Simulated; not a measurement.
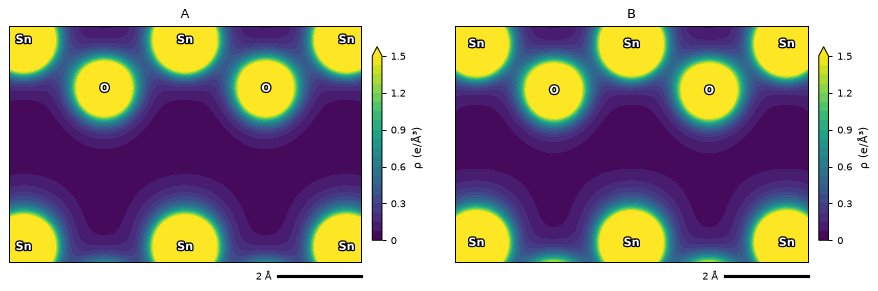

SnO. The valence electron density of two cells that differ in size, on the (100) plane of each (indices in the axes of the calculation cell), at one length scale and on one colour scale; one has 16.7 and the other 18.8 Å³ an atom.

Theory: Kohn-Sham DFT of a periodic cell, r2SCAN with D3(BJ), built-in PAW.

Core electrons are frozen (PAW), and the valence fields are smoothed inside the atomic spheres.

**Which is the denser cell? Describe the effect of the change.**

Panel B is the smaller cell, by 11 % in volume. From the larger cell to the smaller, Sn–O goes from 2.27 to 2.18 Å, and the density at its midpoint from 0.43 to 0.5 e/Å³; the pressure goes from −6 to 5 GPa.

Run times: of two timed runs behind this (r2SCAN+D3(BJ) single point), the shorter took 13 s of wall time and the longer 14 s, on 2 threads of Intel Xeon at 2.5 GHz (Skylake/Cascade Lake). Shared hosts; development build.
